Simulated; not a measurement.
Take the following structure.

```yaml
crystal:
  lattice:
    - [2.56801, 0.00000, 0.00000]
    - [-1.28401, 2.22396, 0.00000]
    - [0.00000, 0.00000, 25.48382]
  atoms:
    - { symbol: Cu, position: [0.66667, 0.33333, 0.29447] }
    - { symbol: Cu, position: [0.33333, 0.66667, 0.37618] }
    - { symbol: Cu, position: [0.66667, 0.33333, 0.45856] }
    - { symbol: Cu, position: [0.33333, 0.66667, 0.54144] }
    - { symbol: Cu, position: [0.66667, 0.33333, 0.62382] }
    - { symbol: Cu, position: [0.33333, 0.66667, 0.70553] }
```

Q: Interpret the file: composition, symmetry and coordination.

A: The element is copper. The cell holds six atoms. Cu takes three kinds of site: 2d with nine Cu at 2.56 to 2.57 Å; 2d with twelve Cu in an anticuboctahedral arrangement at 2.56 to 2.57 Å; 2d with twelve Cu in an anticuboctahedral arrangement at 2.57 to 2.58 Å. The contacts within bonding distance build Cu layers parallel to (001).

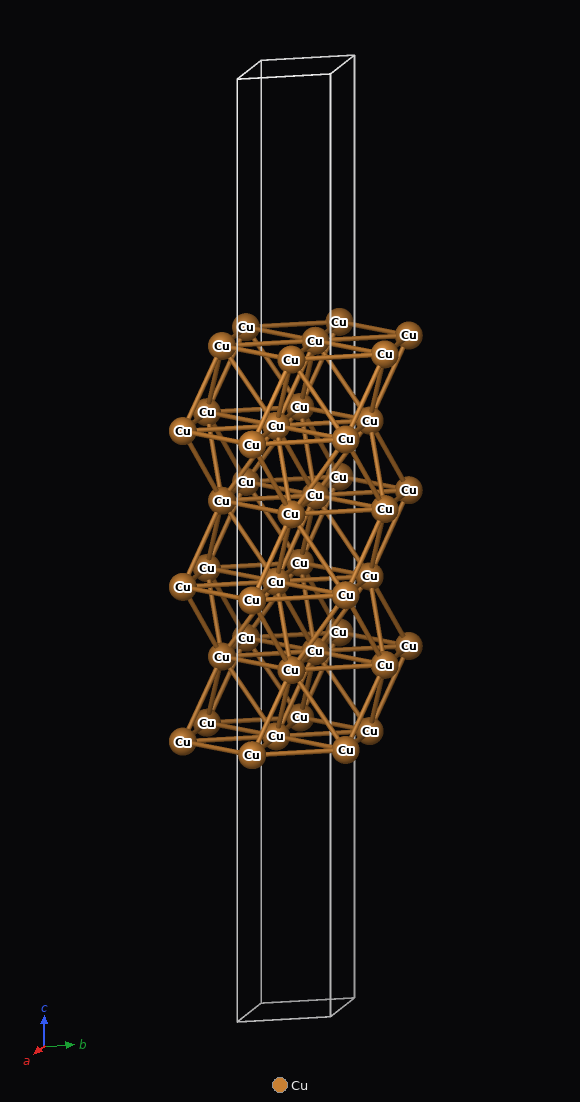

Ball-and-stick drawing of the structure, looking slightly off an axis. One simulation cell is outlined, and atoms on its boundary appear in each equivalent place. Outside the box, the atoms bonded to those within are drawn.

Its origin is a structure based on an entry of the Materials Project, from which, or from its relaxed cell, a slab was cut. The atoms were relaxed in a fixed cell with DFT PBE, scalar-relativistic, plane waves, PAW.

Run time: the PBE relaxation behind this (6 atoms in its input) took 99 s on one thread of Intel Xeon Platinum 8259CL (Skylake/Cascade Lake), with a peak memory of 0.56 GiB. Launch command: `dft run input.yaml --threads 1 --pin off --max-ram 2560MiB --backend cpu --events-out ev --progress --plain --runs-dir out`. The host was shared with other jobs. The program was a development build.
